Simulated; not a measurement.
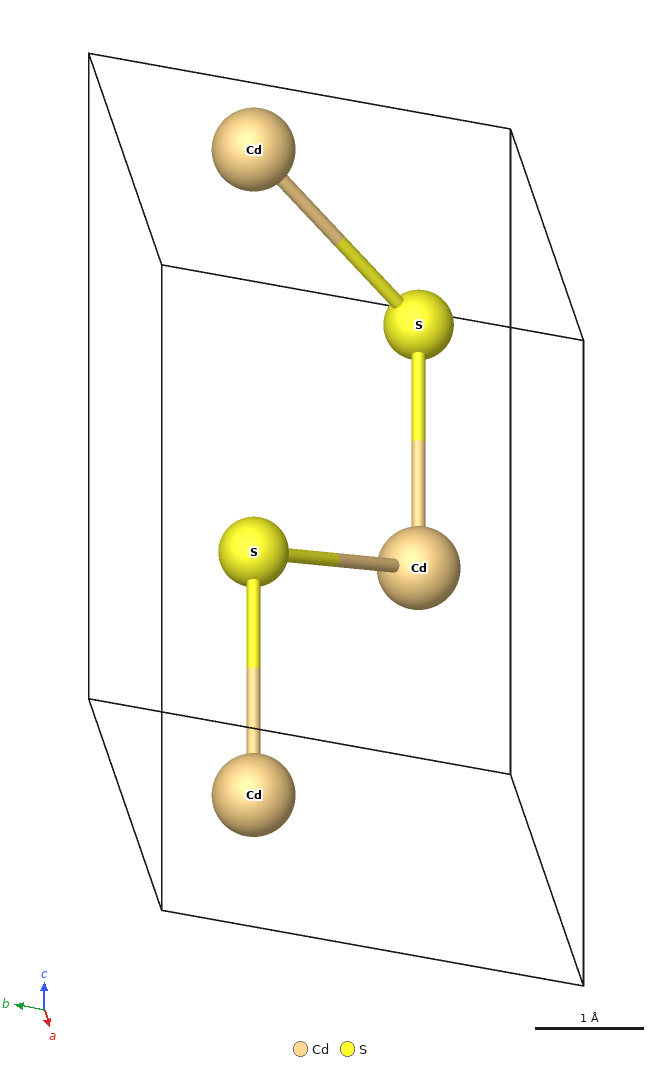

The figure gives a ball-and-stick picture of the atoms, viewed from a general direction. The parallelepiped is the conventional unit cell.

Cell dimensions are a = 4.197 Å, b = 4.197 Å, c = 6.829 Å, α = 90.00°, β = 90.00°, γ = 120.00°.

Treated as bonds: Cd–S up to 3.23 Å (cut-off distances).

What is the formula unit?

Answer. CdS. The cell holds 2 Cd, 2 S, counting shared atoms by their share.

Which of the 230 space groups is it?

Answer. P6_3mc (No. 186), with Cd on 2b and S on 2b.

To which structure type does it belong?

Answer. Wurtzite.

What extended units do the bonds make?

Answer. The bonds build a three-dimensional framework.

Origin of the cell: a structure listed in the Materials Project, with elements exchanged, so it need not be a known form of the compound. Relaxation method: unnamed code, DFT PBE, scalar-relativistic, plane waves, PAW.

Cost: a run of the PBE cell relaxation behind this (4 atoms in its input) took 11 s of wall time on one thread of Intel Xeon 6975P-C (Granite Rapids), with a peak memory of 0.42 GiB. The host was shared with other jobs. The program was a development build.
